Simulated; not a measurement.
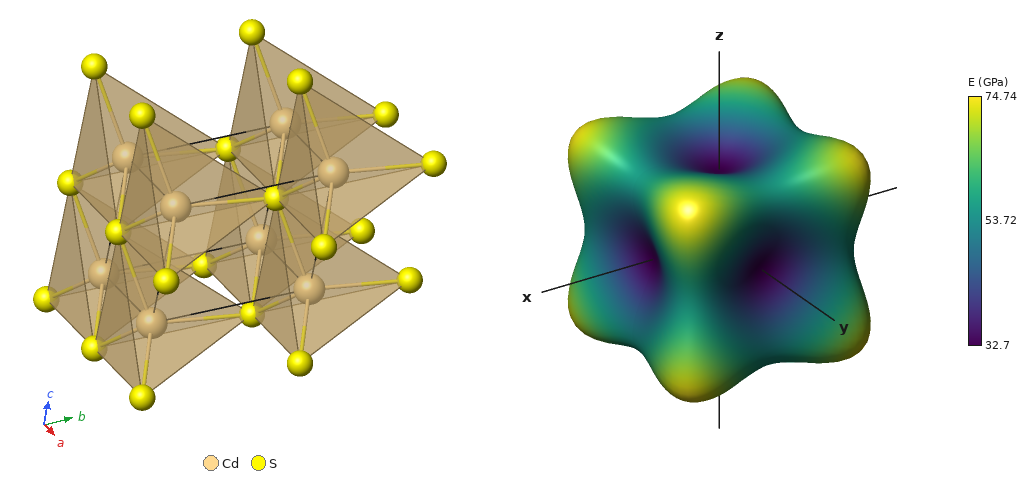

The figure shows the Young's modulus as a surface whose radius and colour give its value in each direction for CdS, space group F-43m (No. 216). The cell is drawn beside the plot.

Starting cell:
```
CELL_PARAMETERS angstrom
0.00000 2.91650 2.91650
2.91650 0.00000 2.91650
2.91650 2.91650 0.00000
ATOMIC_POSITIONS crystal
Cd 0.00000 0.00000 0.00000
S 0.75000 0.75000 0.75000
```

Calculation: plane-wave DFT, no spin polarisation; elastic constants in Voigt order on the axes of the given cell. Level: LDA.

```json
{"setting": "k mesh", "value": "6×6×6"}
{"setting": "occupations", "value": "fixed"}
{"setting": "potentials", "value": "built-in PAW"}
{"setting": "wave cutoff", "value": "420 eV"}
{"setting": "density cutoff", "value": "1680 eV"}
{"setting": "program settings", "value": "xc grid level 1"}
```

Q: Between which limits does E lie over all directions?

A: Over all directions E runs from 33 to 75 GPa, a ratio of 2.3.

Q: What is E along the Cartesian axes and along their diagonal?

A: E is 33 GPa along x, y and z alike, and 75 GPa along the body diagonal x + y + z.

Time and hardware: the LDA elastic-constant run behind this (2 atoms in its input) needed 21 s (wall time) on 2 threads of Intel Xeon at 2.5 GHz (Skylake/Cascade Lake), with a peak memory of 0.38 GiB. The host was shared, and the program was a development build.
